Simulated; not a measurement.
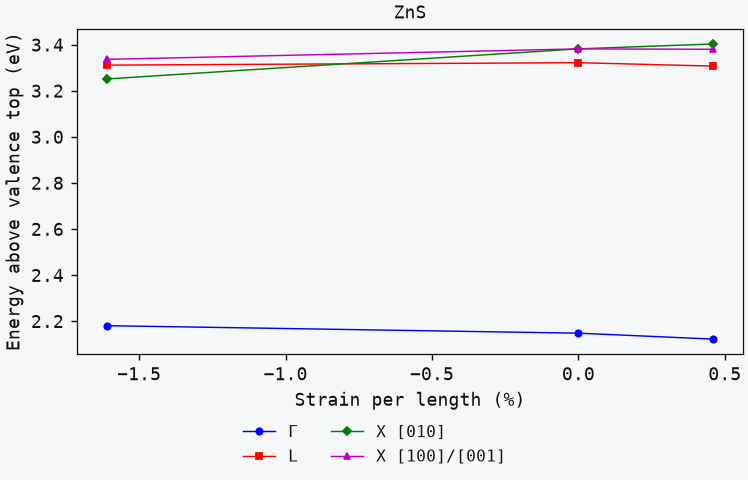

Lowest conduction level at each named k point, counted from the valence-band top at Γ.

System: zincblende ZnS, space group F-43m (No. 216), 2 atoms in the primitive cell, relaxed with r2SCAN; unstrained, cubic a = 5.388 Å. The cell is strained along y with the other two lengths held; symmetry fixes the atoms. Points keep the names of the unstrained cell; those that the strain makes unlike carry their directions on the cubic axes x, y, z. Method: PBE, built-in PAW set, no spin polarisation, no spin-orbit coupling, 8×8×8 k mesh, 420 eV cutoff.

Q: How does the strain split the X points of the conduction band?

A: Unstrained, the X points are equivalent. At −1.61 % the lowest conduction level is 3.25 eV at X [010] and 3.34 eV at X [100]/[001] above the valence top, a splitting of 0.08 eV, or 53 meV for each 1 % of strain on average.

Q: Which of these conduction levels is lowest, and does that change?

A: The lowest is the one at Γ, over the whole range, so among these points the gap stays direct.

The values:
```
 strain  Γ (eV)  L (eV)  X [010] (eV)  X [100]/[001] (eV)
−1.61 %    2.18    3.31          3.25                3.34
    0 %    2.15    3.32          3.38                3.38
+0.46 %    2.12    3.31          3.40                3.38
```

The strain splits the threefold valence top at Γ, and levels count from its highest part. LDA, GGA and most meta-GGA functionals understate gaps.

Timing: 3 timed runs behind this (PBE single point; inputs of 2 atoms) needed 0.74 to 1 s of wall time each, on 4 threads of Arm Neoverse V2 or Intel Xeon Platinum 8488C (Sapphire Rapids). Launch command: `dft run input.yaml --threads 4 --pin off --max-ram 5529MiB --backend cpu --events-out ev --progress --plain --runs-dir out`. The hosts were shared, and the program was a development build.
